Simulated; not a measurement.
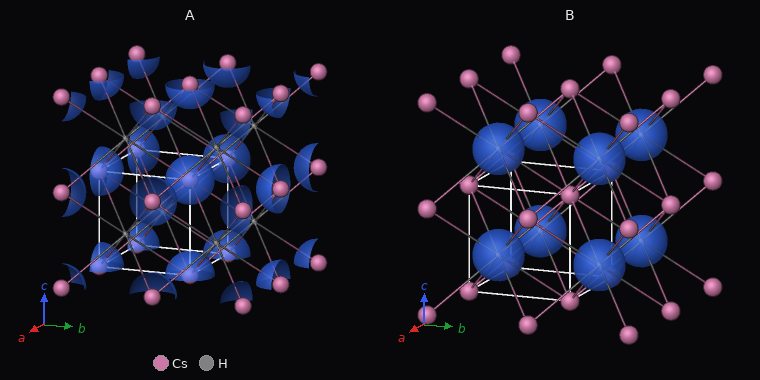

CsH: densities of the states in two energy windows, as isosurfaces (each at a level of its own) in the conventional cell.

Space group Pm-3m. The cell comes from a database of computed structures, not from a measurement.

These are results of an electronic-structure code, DFT PBE, scalar-relativistic, plane waves, PAW, not measurements.

Core electrons are frozen (PAW), so the fields are smoothed inside the atomic spheres.

Q: The windows, about the valence-band maximum, are −21.8 to −21.3 eV and −2.0 to 0.0 eV. Which panel shows which?

A: Panel A: −21.8 to −21.3 eV, a separate group of bands (semicore or deep states), mainly Cs 5s (95 %).
Panel B: −2.0 to 0.0 eV, the whole upper valence band, mainly H 1s (80 %) and Cs 6s (15 %).
The characters are Löwdin shares on a minimal set of atomic orbitals.

Run time: 5.7 s on 1 thread of Arm Neoverse N1, on a shared host, peak memory 0.33 GiB.
